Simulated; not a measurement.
Consider Sn$_{3}$PbO$_{8}$.

```yaml
crystal:
  lattice:
    - [0.00000, 0.00000, 6.50199]
    - [4.80554, 4.80562, 0.00000]
    - [-4.82050, 4.82059, 0.00000]
  atoms:
    - { symbol: Sn, position: [0.00000, 0.50000, 0.00000] }
    - { symbol: Sn, position: [0.50000, 0.00000, 0.50000] }
    - { symbol: Pb, position: [0.00000, 0.00000, 0.50000] }
    - { symbol: Pb, position: [0.50000, 0.50000, 0.00000] }
    - { symbol: Sn, position: [0.74931, 0.00000, 0.00000] }
    - { symbol: Sn, position: [0.24931, 0.50000, 0.50000] }
    - { symbol: Sn, position: [0.25069, 0.00000, 0.00000] }
    - { symbol: Sn, position: [0.75069, 0.50000, 0.50000] }
    - { symbol: O, position: [0.76035, 0.30236, 0.00002] }
    - { symbol: O, position: [0.26035, 0.80236, 0.50002] }
    - { symbol: O, position: [0.23965, 0.30236, 0.00002] }
    - { symbol: O, position: [0.73965, 0.80236, 0.50002] }
    - { symbol: O, position: [0.50000, 0.99998, 0.19218] }
    - { symbol: O, position: [0.00000, 0.49998, 0.69218] }
    - { symbol: O, position: [0.00000, 0.99998, 0.18741] }
    - { symbol: O, position: [0.50000, 0.49998, 0.68741] }
    - { symbol: O, position: [0.00000, 0.50002, 0.30782] }
    - { symbol: O, position: [0.50000, 0.00002, 0.80782] }
    - { symbol: O, position: [0.00000, 0.00002, 0.81259] }
    - { symbol: O, position: [0.50000, 0.50002, 0.31259] }
    - { symbol: O, position: [0.26035, 0.19764, 0.49998] }
    - { symbol: O, position: [0.76035, 0.69764, 0.99998] }
    - { symbol: O, position: [0.23965, 0.69764, 0.99998] }
    - { symbol: O, position: [0.73965, 0.19764, 0.49998] }
```

Space group Immm; a cell that goes back to a database of computed crystals (as listed there, or changed since), not necessarily the ambient phase.

Level of theory: DFT r2SCAN, scalar-relativistic, plane waves, PAW.

What can the converged valence pseudo-density and electron localisation function tell about the bonding?

Sn–O (2.06 Å): the density is about 0.65 e/Å³ at the midpoint; the ELF peaks at about 0.80 in the valence shell of O, 0.6 Å from its nucleus, and is about 0.25 at the midpoint: no localised pair shows between them.
Pb–O (2.16 Å): ρ is about 0.63 e/Å³ halfway; the ELF peaks at about 0.80 in the valence shell of O, 0.6 Å from its nucleus, and drops to about 0.20 between the two atoms.

Metal or insulator at this level of theory?

It is gapped, with a Kohn–Sham gap of 0.88 eV at the computed k-points (the band edges may lie off the mesh, which would make the gap smaller).

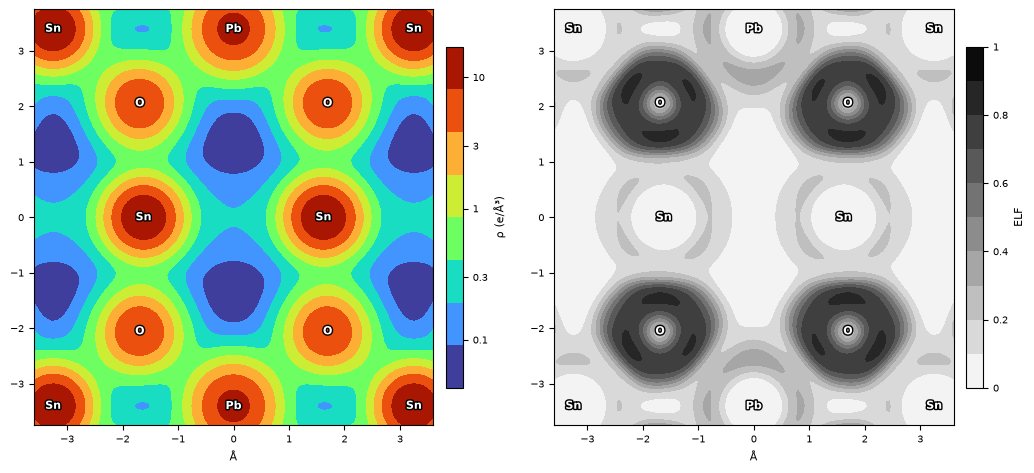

Computed valence pseudo-density and electron localisation function on the (001) plane of the conventional cell, in this order. 

The density is the valence pseudo-density of a PAW calculation; it isn't the true density close to the nuclei.

Time and hardware: the r2SCAN cell relaxation behind this (12 atoms in its input) took 11 min on 2 threads of Arm Neoverse V1, with a peak memory of 1.7 GiB. Command: `dft run input.yaml --threads 2 --pin off --max-ram 5120MiB --backend cpu --events-out ev --progress --plain --runs-dir out`. The host was shared, and the program was a development build.
